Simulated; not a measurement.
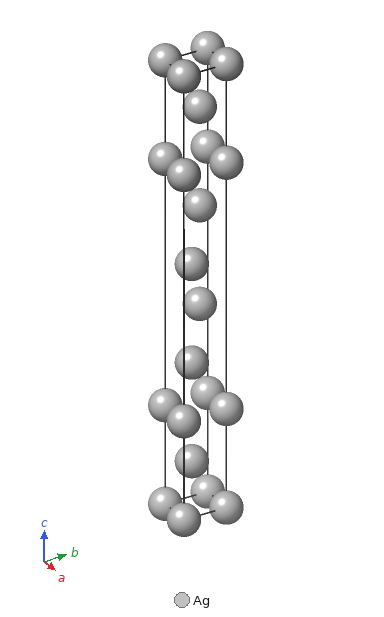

Spheres-only representation of a periodic structure, projected slightly off an axis. One unit cell is outlined, and atoms on its boundary appear in each equivalent place.

Cell: a = 2.897 Å, b = 2.871 Å, c = 21.006 Å, α = 90.00°, β = 90.00°, γ = 120.31°.

Q: What is the cell content?

A: 9 (silver), counting shared atoms by their share.

Q: What pseudo-symmetry does the cell have?

A: Strictly the space group is C2/m (No. 12, within 0.01 Å). It is a distorted form of a rhombohedral (trigonal R) structure, space group R-3m (No. 166) within 0.25 Å: α-samarium (9R) type.

Provenance: a structure listed in the Materials Project. Later steps of the study changed the cell or its atoms. It was set up as input for a calculation with the program.

Run time: the PBEsol cell relaxation behind this was stopped at its time limit after 6.1 min of wall time on one thread of Intel Xeon Platinum 8259CL (Skylake/Cascade Lake). Shared host; development build.
